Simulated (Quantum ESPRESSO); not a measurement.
# A series of single points on Pd

System: Pd (1 atom in the cell).
Method: Kohn-Sham DFT of a periodic cell, PBE, SSSP 1.3 efficiency PBE, no spin polarisation (Quantum ESPRESSO 7.5).

The 7 runs differ only in the geometry, by an even scaling of the cell at fixed fractional positions. The structure derives from a Materials Project entry.

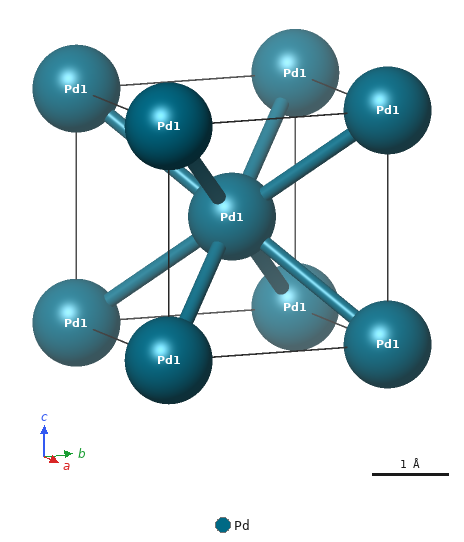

Figure 1. The structure of run 4 (ball-and-stick view of the cell 2 times as large as that of the calculation, set on its symmetry axes, seen slightly off an axis; atoms are numbered from 1 in the order of the input).

## Input of run 4
```
&CONTROL
  calculation = 'scf'
  prefix = 'pwscf'
  outdir = './tmp'
  pseudo_dir = './pseudo'
  tprnfor = .true.
  tstress = .true.
  disk_io = 'nowf'
/
&SYSTEM
  ibrav = 0
  nat = 1
  ntyp = 1
  ecutwfc = 60
  nbnd = 15
  occupations = 'smearing'
  smearing = 'fd'
  degauss = 0.00367493
/
&ELECTRONS
  conv_thr = 2d-10
  electron_maxstep = 120
  mixing_beta = 0.5
/
ATOMIC_SPECIES
Pd   106.4200 Pd_ONCV_PBE-1.0.oncvpsp.upf
CELL_PARAMETERS angstrom
  -1.5722810000    1.5722810000    1.5722810000
   1.5722810000   -1.5722810000    1.5722810000
   1.5722810000    1.5722810000   -1.5722810000
ATOMIC_POSITIONS crystal
Pd     0.0000000000    0.0000000000    0.0000000000
K_POINTS automatic
12 12 12 0 0 0
```

Command:
```bash
OMP_NUM_THREADS=1 pw.x -in pw.in > pw.out
```

Run 2 differs from it as follows:
```diff
-  -1.5722810000    1.5722810000    1.5722810000
-   1.5722810000   -1.5722810000    1.5722810000
-   1.5722810000    1.5722810000   -1.5722810000
+  -1.5510313546    1.5510313546    1.5510313546
+   1.5510313546   -1.5510313546    1.5510313546
+   1.5510313546    1.5510313546   -1.5510313546
```

## Results, with one run withheld

| run | volume per atom (Å³) | free energy per atom, from the lowest run given (meV) | pressure (GPa) |
| --- | --- | --- | --- |
| 1 | 14.614 | 24.81 | 10.30 |
| 2 | 14.925 | ? | ? |
| 3 | 15.236 | 0.91 | 2.04 |
| 4 | 15.547 | 0.00 | −1.35 |
| 5 | 15.858 | 5.24 | −4.32 |
| 6 | 16.169 | 15.88 | −6.91 |
| 7 | 16.480 | 31.21 | −9.18 |

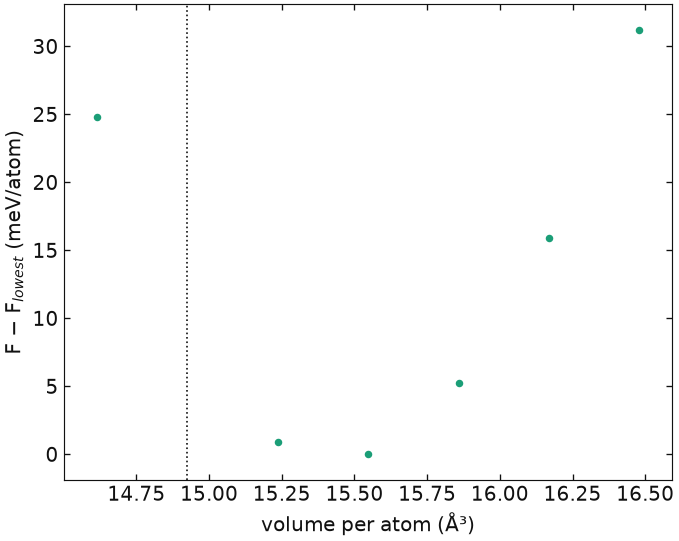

Figure 2. Free energy per atom of the runs given; the dotted line marks run 2.

Estimate the energy of run 2 from the others.

A cubic polynomial in V^(−2/3) (the Birch–Murnaghan form), fitted to the 6 runs given, misses them by at most 0.01 meV per atom. With x = V^(−2/3) − 0.15996 Å⁻², it reads F = 0.84182 − 1853.3 x + 6.7295e+05 x² + 3.4005e+06 x³ (meV per atom). At run 2 it gives 8.85 meV per atom, and the run itself gives 8.86. The slope of the fit gives a pressure −dF/dV of 6.07 GPa there, and the run prints 5.90 GPa. The two needn't agree exactly: the fit is approximate, and the printed stress carries an error of its own. The fit has its minimum at 15.433 Å³ per atom, where V d²F/dV² gives 165 GPa: the bulk modulus at this level, since symmetry fixes the shape and the positions.

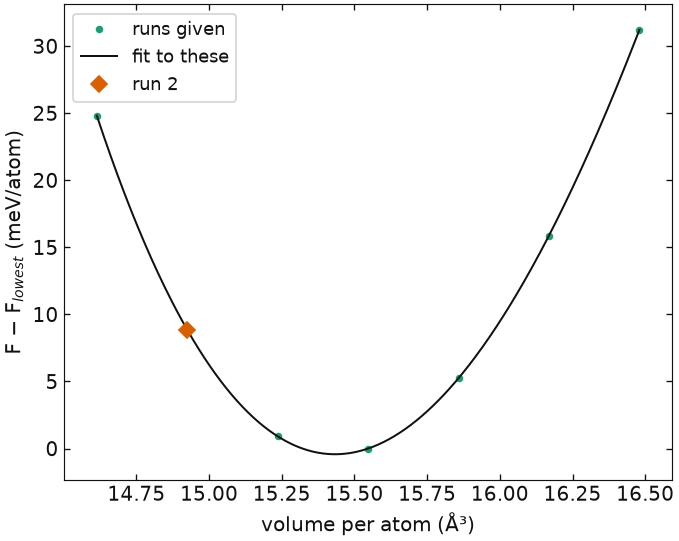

Figure 3. The fit and the withheld run.

## Some lines of the output (run 2)
```
[...]
     number of k points=    72  Fermi-Dirac smearing, width (Ry)=  0.0037
     total energy              =    -253.19954296 Ry
     total energy              =    -253.20282009 Ry
     total energy              =    -253.20303565 Ry
     total energy              =    -253.20305775 Ry
     total energy              =    -253.20305776 Ry
     total energy              =    -253.20305795 Ry
     total energy              =    -253.20305796 Ry
     total energy              =    -253.20305797 Ry
     the Fermi energy is    19.7589 ev
!    total energy              =    -253.20305797 Ry
     The total energy is F=E-TS. E is the sum of the following terms:
     Computing stress (Cartesian axis) and pressure
          total   stress  (Ry/bohr**3)                   (kbar)     P=       59.02
```

Run times: 7 timed runs behind this (PBE single point) took 10 to 12 s of wall time each (median 11 s), on one thread of Arm Neoverse V1. The hosts were shared with other jobs.
